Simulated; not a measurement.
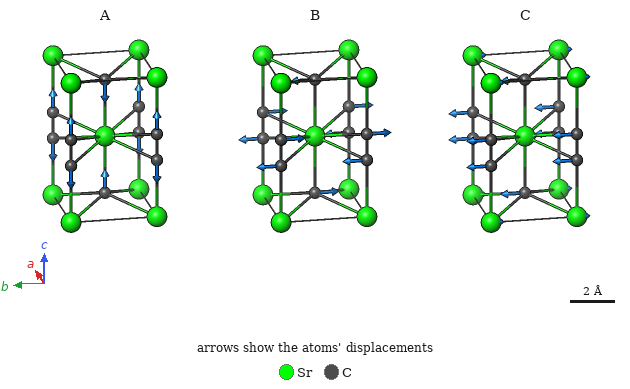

Modes of crystalline SrC₂, space group I4/mmm (No. 139), at the zone centre (one member of each degenerate set). The blue arrows are the displacements of the atoms (eigenvector over the root of the mass), of arbitrary overall length and sign. The picture is a ball-and-stick view of the conventional cell (2 times the calculation's cell), seen from a free direction. Lengths and directions refer to the drawn axes.

Level of theory: DFT LDA, scalar-relativistic, plane waves, PAW.

Frequencies are those without the non-analytic (LO–TO) term.

> Which are infrared-active and which Raman-active?

A is A₁g, Raman-active by symmetry (1892 cm⁻¹). B is E_g, Raman-active by symmetry (245 cm⁻¹). C is E_u, infrared-active by symmetry (207 cm⁻¹). The crystal has a centre of inversion, so no mode is both.

Cost: a run of the LDA phonon calculation behind this needed 4.9 min of wall time on one thread of Arm Neoverse N1, with a peak memory of 0.92 GiB. The host was shared, so the time is rough. The program was a development build.
